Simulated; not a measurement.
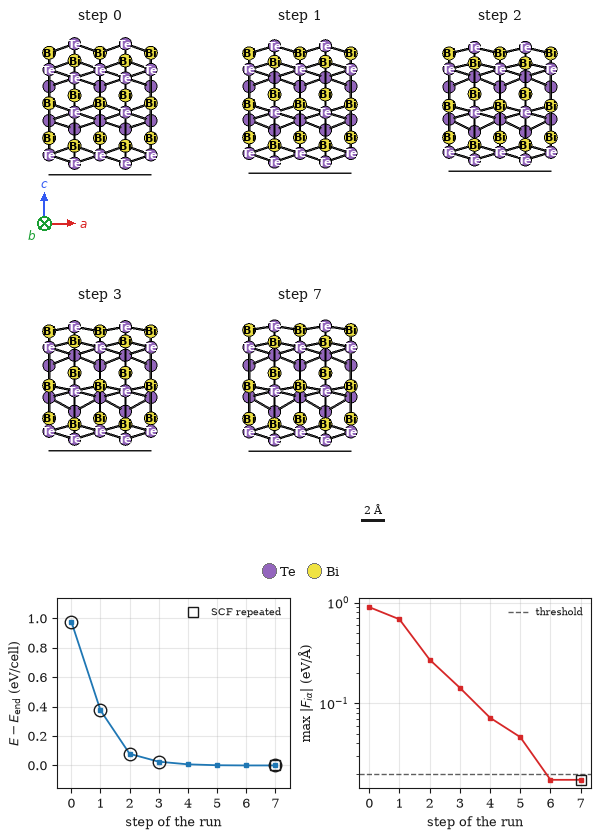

Frames of a relaxation of a slab of composition Bi₂Te₃ (cut from the R-3m phase), marked on the history of the run. The picture is a ball-and-stick view of the 2 × 1 repeat of the cell, outlined in the plane, without the vacuum, seen along the b axis.

The slab is the (0 1 2) face of Bi2Te3.

All numbers below come from DFT PBE, scalar-relativistic, plane waves, PAW.

Input file:
```yaml
crystal:
  lattice:
    - [4.4688135297, 0.0, 0.0]
    - [0.0, 10.1887468057, 0.0]
    - [0.0, 0.0, 25.4936647246]
  atoms:
    - { symbol: Te, position: [0.5, 0.7948022205, 0.2941907364] }
    - { symbol: Te, position: [0.0, 0.5716024578, 0.3231479438] }
    - { symbol: Bi, position: [0.5, 0.3694329066, 0.3543052077] }
    - { symbol: Bi, position: [0.0, 0.1239824719, 0.380934681] }
    - { symbol: Te, position: [0.5, 0.9218119227, 0.4120918405] }
    - { symbol: Te, position: [0.0, 0.6986159844, 0.4410494479] }
    - { symbol: Te, position: [0.5, 0.4754162216, 0.4700066553] }
    - { symbol: Bi, position: [0.0, 0.2732466705, 0.5011639192] }
    - { symbol: Bi, position: [0.5, 0.0277962357, 0.5277933925] }
    - { symbol: Te, position: [0.0, 0.8256256865, 0.5589505521] }
    - { symbol: Te, position: [0.5, 0.6024297482, 0.5879081595] }
    - { symbol: Te, position: [0.0, 0.3792299854, 0.6168653668] }
    - { symbol: Bi, position: [0.5, 0.1770604343, 0.6480226307] }
    - { symbol: Bi, position: [0.0, 0.9316099995, 0.674652104] }
    - { symbol: Te, position: [0.5, 0.7294394503, 0.7058092636] }
basis:
  ecutwfc: 420
kpoints:
  mp_grid: { grid: [8, 4, 1] }
hamiltonian:
  xc: pbe
scf:
  occupations: { method: gaussian, width: 0.1 }
output:
  forces: true
  eigenvalues: true
  write_density: true
  write_potential: true
  elf: true
  volumetric_format: npy
relax:
  adjacent_minimum: "off"
  f_tol: 0.02
  max_steps: 60
efield:
  axis: 3
  dipole_correction: true
  ramp_width: 0.04
```

Command:
```bash
dft run input.yaml --threads 8 --pin off --max-ram 15360MiB --backend cpu --events-out ev --progress --plain --runs-dir out
```

Describe the path.

Over 6 accepted moves (7 points after the start) the energy falls by 0.979 eV per cell of the calculation. Largest force component: 0.9 eV/Å at the start, 0.017 eV/Å at the end. 1 step only repeated the SCF at the same geometry. Bi8 moves most relative to the structure's centre: 0.38 Å at 27° to the normal (−c side). By element the largest moves are Bi 0.38 Å, Te 0.34 Å. The cell doesn't change. Among the contacts that change: Te1–Te5 3.272 → 2.780 Å, Bi8–Te12 3.141 → 3.576 Å, Te11–Te15 3.272 → 2.869 Å, Te5–Bi9 3.141 → 3.530 Å. Among the angles between lasting bonds that change: Te11–Te15–Bi14 91.6° → 101.7°, Te1–Te5–Bi9 176.8° → 169.3°, Te7–Te11–Te15 180.0° → 173.6°. From step 0 to 1: Te15 moves most (0.19 Å), energy −0.604 eV per cell of the calculation. From step 1 to 2: Te1 moves most (0.19 Å), energy −0.296 eV per cell of the calculation. From step 2 to 3: Bi4 moves most (0.18 Å), energy −53.8 meV per cell of the calculation. From step 3 to 7: Bi14 moves most (0.11 Å), energy −25.5 meV per cell of the calculation.

Cost: the PBE relaxation behind this (15 atoms in its input) needed 7.1 min of wall time on 8 threads of Arm Neoverse V1, with a peak memory of 6.2 GiB. The host was shared with other jobs. The program was a development build.
